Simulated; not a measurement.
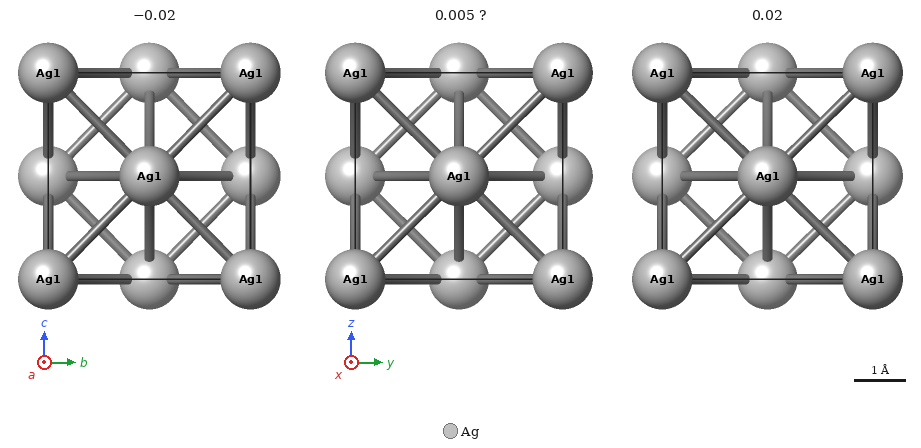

Crystalline Ag (Fm-3m): the cell is strained along y alone, with the atoms kept at their fractional coordinates. x, y and z are the Cartesian axes of the input. A ball-and-stick model of the conventional cell (4 times the calculation's cell), seen along the a axis. Lengths and directions refer to the drawn axes.

Computed with DFT PBEsol, scalar-relativistic, plane waves, PAW. Settings: plane-wave cutoff 420 eV; k-point mesh 20 × 20 × 20; occupations gaussian; smearing width 0.15 eV; no spin polarisation. Energies (free energies at the smearing named) are counted from the cell as listed in its source, which wasn't relaxed.

```tsv
strain	E − E(ref) (meV/atom)
−0.0200	−2.7
−0.0150	−2.6
−0.0100	−2.1
−0.0050	−1.2
0.0000	0.0
0.0050	?
0.0100	3.5
0.0150	5.7
0.0175	6.9
0.0200	8.2
```

**Fill in the missing row.**

A straight line between the two neighbours gives 1.8 meV/atom. A cubic through the four nearest rows (−0.0050, 0.0000, 0.0100, 0.0150) gives, with Lagrange weights, (−0.1667)(−1.2) + (0.6667)(0.0) + (0.6667)(3.5) + (−0.1667)(5.7) = 1.6 meV/atom. The calculation gives 1.6 meV/atom, so the cubic is right to the digits shown and the straight line 0.2 meV/atom too high.

The whole profile:

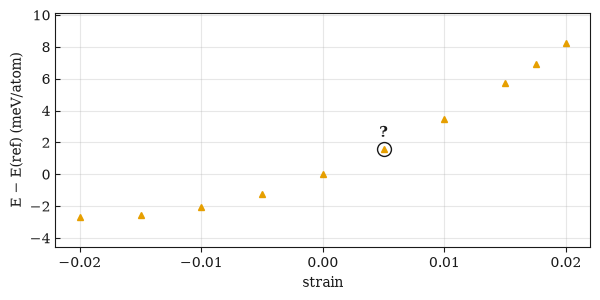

Run times: 10 of the runs behind this (PBEsol single point) took 2.1 to 10 s of wall time each (median 7.1 s), on one thread of AMD EPYC 9R14 (Zen 4) or Intel Xeon Platinum 8375C (Ice Lake). Launch command: `dft run input.yaml --threads 1 --pin off --max-ram 2560MiB --backend cpu --events-out ev --progress --plain --runs-dir out`. The hosts were shared, so the times are rough. The program was a development build.
